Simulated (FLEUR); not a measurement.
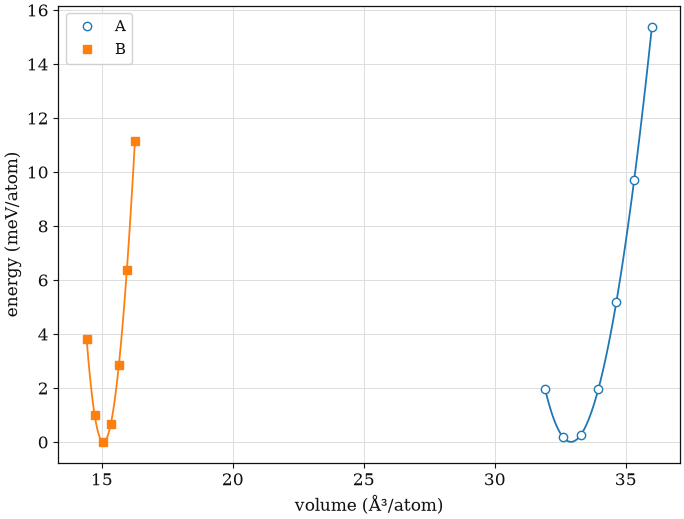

The figure compares two calculations of the energy against volume, each curve from its own zero. The first is for Li₂S, space group Fm-3m (No. 225).

The cell holds 3 atoms.

Method: all-electron LAPW DFT, no spin polarisation; energies at scaled volumes of the given cell, shape and fractions fixed, counted from the fit's minimum, third-order Birch-Murnaghan fit (FLEUR MaX-R8.1 (later development tree)). Level: PBEsol.

k mesh 8×8×8; occupations Fermi–Dirac; smearing width 0.05 eV; potentials all electron; program settings basis FLAPW, kmax 4.38 1/bohr.

In the second, Li is replaced by K on all its sites, which gives K₂S in the same structure. The second calculation uses k mesh 6×6×6.

Which of A and B is the second calculation, and what did the change do?

Answer. A. The equilibrium volume rises from 15.06 to 32.91 Å³/atom (+119 %) and the bulk modulus falls from 42.1 to 20.0 GPa (−52 %).

V0 and the bulk modulus come from third-order Birch–Murnaghan fits.
